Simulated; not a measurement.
**Ta₂N: single-point calculation**

- system: Ta₂N (P1, 3 atoms in the cell)
- method: DFT PBE, scalar-relativistic, plane waves, PAW, no spin polarisation

The structure derives from a Materials Project entry. It belongs to a series of runs on one base structure; here: one atom moved. Figures and captions count atoms from 1; the log counts them from 0 in places.

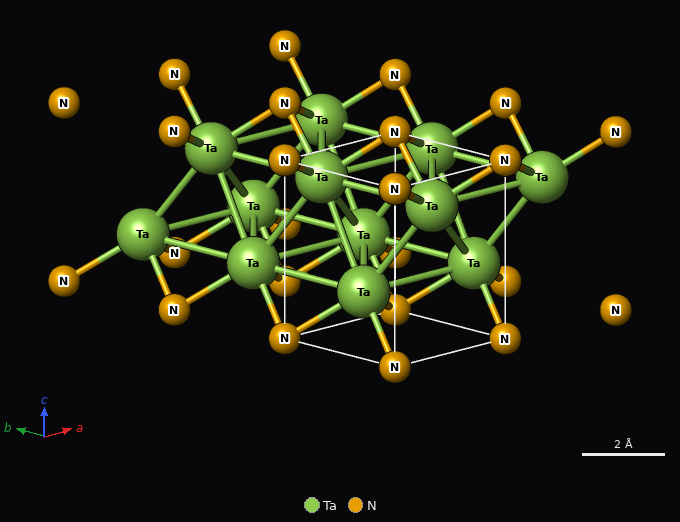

**Figure 1.** The structure as given in the input (ball-and-stick view of the cell of the calculation, repeated 2 × 3 × 1, seen at an oblique angle).

Results in brief

```tsv
quantity	value
outcome	converged
space group (tolerance 0.01 Å)	P1 (1)
electrons treated	31
free energy	−20250.8432 eV
Fermi energy	19.571 eV
gap on the k-point mesh	none (metallic)
pressure	−0.01 GPa
largest force (length of the vector)	1.017 eV/Å
hardware	1 thread of an Arm (aarch64) CPU, shared host
wall time	48 s
peak memory	0.91 GiB
```

Notes

Spin–orbit coupling is left out, which matters for Ta. The cell holds an odd number of electrons but the run has no spin polarisation.

Input file
```yaml
crystal:
  lattice:
    - [3.112861506, 0.0, 0.0]
    - [-1.556430753, 2.6958171426, 0.0]
    - [0.0, 0.0, 4.869841]
  atoms:
    - { symbol: Ta, position: [0.6666666667, 0.3333333333, 0.745289] }
    - { symbol: Ta, position: [0.3815205076, 0.6666666667, 0.254711] }
    - { symbol: "N", position: [0.0, 0.0, 0.0] }
basis:
  ecutwfc: 420
kpoints:
  mp_grid: { grid: [15, 15, 8] }
hamiltonian:
  xc: pbe
scf:
  occupations: { method: gaussian, width: 0.1 }
output:
  forces: true
  stress: true
  eigenvalues: true
```

Log
```
Engine: dft, aarch64-unknown-linux-gnu
Pseudopotentials: kind: paw
Pseudopotential: Ta, paw, valence charge 13, recommended cutoff 420 eV (normal), Ta.paw
Pseudopotential: N, paw, valence charge 5, recommended cutoff 420 eV (normal), N.paw
Functional definition: PBE
  parameter kappa = 0.804
  parameter beta = 0.06672455060314922
  exchange = pbe_x(kappa = kappa, mu = beta*pi^2/3)
  correlation = pbe_c(beta = beta)
Crystal: 3 atoms, lattice volume = 40.866 Å³
Basis set: ecut = 420 eV, 797 PW (Γ), exchange–correlation on 48×48×72 points (8 copies of the dense FFT grid, shifted against one another)
Bands: 20, of which v1, the nominal top of the filled ones, is band 16 counted from 1 (15 counted from 0)
Symmetry: 1 space group operations
Space group: P1 (ITA 1), of the structure as read, at distance tolerance 3.4e-5 Å
k-points: 901 of 1800 (time reversal used)
Non-local potential: Ta, projectors of the file, l = 0: 3, l = 1: 2, l = 2: 2, l = 3: 1
Non-local potential: N, projectors of the file, l = 0: 2, l = 1: 2, l = 2: 1
PAW form: soft (Blöchl's): semilocal exchange-correlation on the pseudo side does not see the compensation charge
PAW one-centre angular grid: Ta, 590 points (default); XC on 64 Gauss nodes
PAW one-centre angular grid: N, 110 points (default); XC on 64 Gauss nodes
Initial density: superposition of atomic densities (neutral atoms: chi_scale 0, normalization atom), corrected by the library's trained network
Initial wavefunctions: pseudopotential atomic-orbital guess
Functional: x = pbe(κ = 0.804, μ = 0.2195149727645171), c = pbe(β = 0.06672455060314922)
SCF iter   1: F=—  HF=-20250.845548 eV  |F-HF|=—  |Δ(HF+E_count)|=         —  Δρ=5.58e-3  dr2=1.31e-2  ethr=1.77e-3  ⟨swp⟩=5.2  Hψ=80590  notcnv=0
preconditioner: auto → Kerker (q_TF=auto, 2.605 Å⁻¹)  [metal: Δε(μ)=0.001 eV  Ē_g=8.343 eV  σ=0.100 eV  W_gap=0.01  n_scr=10 (ndim 8)  ℏωp=22.5 eV  f_vac=0.000  D(μ)=1.25/eV (n_scr^D=8)]
SCF iter   2: F=—  HF=-20250.843936 eV  |F-HF|=—  |Δ(HF+E_count)|=   1.61e-3  Δρ=3.38e-3  dr2=4.86e-3  ethr=4.22e-5  ⟨swp⟩=1.0  Hψ=25228  notcnv=0
SCF iter   3: F=—  HF=-20250.843305 eV  |F-HF|=—  |Δ(HF+E_count)|=   6.31e-4  Δρ=8.98e-4  dr2=6.14e-4  ethr=1.57e-5  ⟨swp⟩=2.0  Hψ=20901  notcnv=0
SCF iter   4: F=—  HF=-20250.843187 eV  |F-HF|=—  |Δ(HF+E_count)|=   1.18e-4  Δρ=2.84e-4  dr2=2.52e-5  ethr=1.98e-6  ⟨swp⟩=2.0  Hψ=24373  notcnv=0
SCF iter   5: F=—  HF=-20250.843193 eV  |F-HF|=—  |Δ(HF+E_count)|=   5.86e-6  Δρ=7.54e-5  dr2=3.98e-6  ethr=8.12e-8  ⟨swp⟩=2.0  Hψ=24527  notcnv=0
SCF iter   6: F=—  HF=-20250.843192 eV  |F-HF|=—  |Δ(HF+E_count)|=   5.41e-7  Δρ=2.27e-5  dr2=1.91e-7  ethr=1.28e-8  ⟨swp⟩=2.0  Hψ=23032  notcnv=0
SCF iter   7: F=-20250.843192 eV  HF=-20250.843192 eV  |F-HF|=5.03e-9  |Δ(HF+E_count)|=   8.57e-9  Δρ=5.13e-6  dr2=1.26e-8  ethr=3.23e-10  ⟨swp⟩=5.5  Hψ=62951  notcnv=0
SCF 1 converged in 7 iterations: F = -20250.843192 eV  dr2 = 1.26e-8
  greatest PAW one-centre occupation: 0.999 electrons in one spin orbital (limit 2), on the Ta atom at site 1 (counted from 0), in its partial waves of l = 0
```

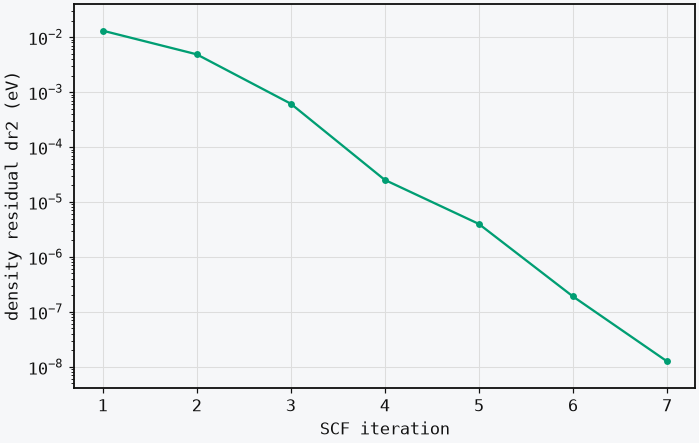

**Figure 2.** Convergence of the self-consistent field: density residual dr2 against the SCF iteration. The residual falls at every step.

```
SCF converged after 7 iterations
Free energy (F): -20250.843192 eV
Harris-Foulkes:  -20250.843192 eV  (|F-HF|=5.03e-9)
Internal energy: -20250.836921 eV  (E = F + TS)
E sigma→0 (E₀):  -20250.840057 eV
Entropy (-TS):   -0.006272 eV (-2.091 meV/atom)
Fermi energy:    19.571085 eV
--- Per-component energies (eV) ---
  E_band       = -180.375527
  E_kinetic    = 864.325137
  E_local      = -1252.980213  (includes V_loc(G=0)·N_el)
  E_nonlocal   = 73.636016
  E_hartree    = 432.993274
  E_xc         = -498.068629
  E_vxc        = -485.952847  (∫ρ·V_xc dr)
  E_paw        = -16920.619109  (= ΣΔE_a)
  E_vpaw       = -245.390770  (= ΣTr[D̂ρ^β])
  E_aug_tail   = 0.000396  (compensation charges beyond the density's cutoff)
  E_ewald      = -2950.123793
  E_smearing   = -0.006272  (= −TS)
  E_closure    = 0.000000  (closes the sum)
  Σ components = -20250.843192   (vs F -20250.843192, Δ=0.00e0)
--- Forces (eV/Å), atoms counted from 1 ---
  atom   1  Ta     0.00492900    -0.02643069    -0.03331631
  atom   2  Ta    -0.98953186    -0.16864902     0.16499414
  atom   3  N      0.98460442     0.19508008    -0.13162348
  max |Σ_I F_I| component: 5.44e-5 eV/Å
--- Stress (GPa, compression-positive) ---
        0.161822       0.534212      -2.622305
        0.534212      -1.202990      -1.011534
       -2.622304      -1.011534       1.021332
  P = ⅓ Tr σ = -0.0066 GPa (-0.066 kbar)
--- Band table (eV; the first three rows and the last of 901) ---
  k-point 0: bands = ["-49.0074", "-48.9266", "-16.0550", "-15.3496", "-15.3102", "-15.2368", "-15.1738", "-15.0762", "2.1873", "11.2113", "13.4662", "13.6205", "14.6195", "18.6354", "19.3055", "19.4218", "19.5926", "20.0158", "20.1870", "20.6116"]
  k-point 1: bands = ["-49.0046", "-48.9296", "-16.0208", "-15.3439", "-15.3081", "-15.2391", "-15.1804", "-15.1148", "2.2190", "11.1050", "13.4338", "13.6044", "14.8239", "18.4351", "19.1000", "19.3137", "19.6462", "20.1659", "20.4067", "20.9539"]
  k-point 2: bands = ["-48.9965", "-48.9377", "-15.9225", "-15.3305", "-15.3037", "-15.2468", "-15.2226", "-15.1944", "2.2968", "10.8714", "13.3594", "13.5668", "15.3562", "17.9967", "18.7717", "18.9520", "20.1045", "20.5797", "20.9471", "21.5177"]
  k-point 900: bands = ["-48.9545", "-48.9108", "-15.9695", "-15.7456", "-15.6641", "-15.5160", "-15.2980", "-15.2159", "2.9643", "11.3106", "13.1075", "13.3636", "15.3731", "16.7461", "17.9714", "20.1433", "21.2673", "22.8720", "23.4320", "23.5648"]
```

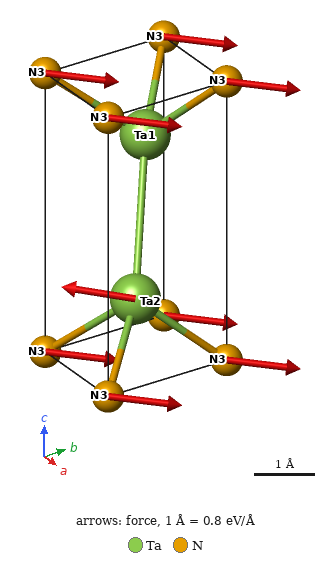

**Figure 3.** Forces on the atoms as red arrows (ball-and-stick view of the cell of the calculation, set on other vectors, seen slightly off an axis; atoms are numbered from 1 in the order of the input); the smallest are left out. The largest act on Ta2 (1.02 eV/Å); N3 (1.01 eV/Å). The geometry is not a stationary point of this energy.

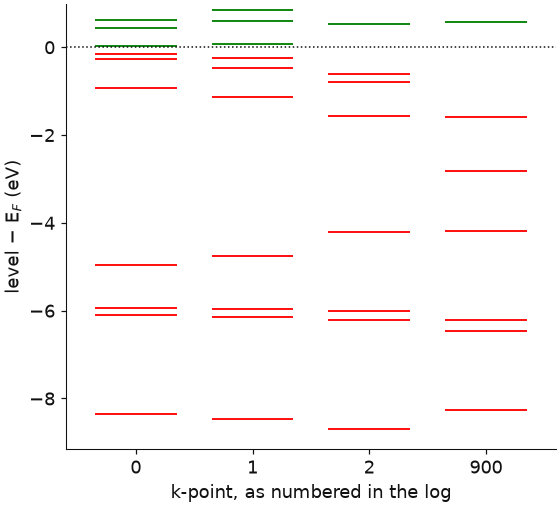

**Figure 4.** Kohn–Sham levels near the Fermi level (dotted) at the few k-points that the log prints; levels within 0.02 eV of each other stand side by side. The system is metallic on the full mesh.
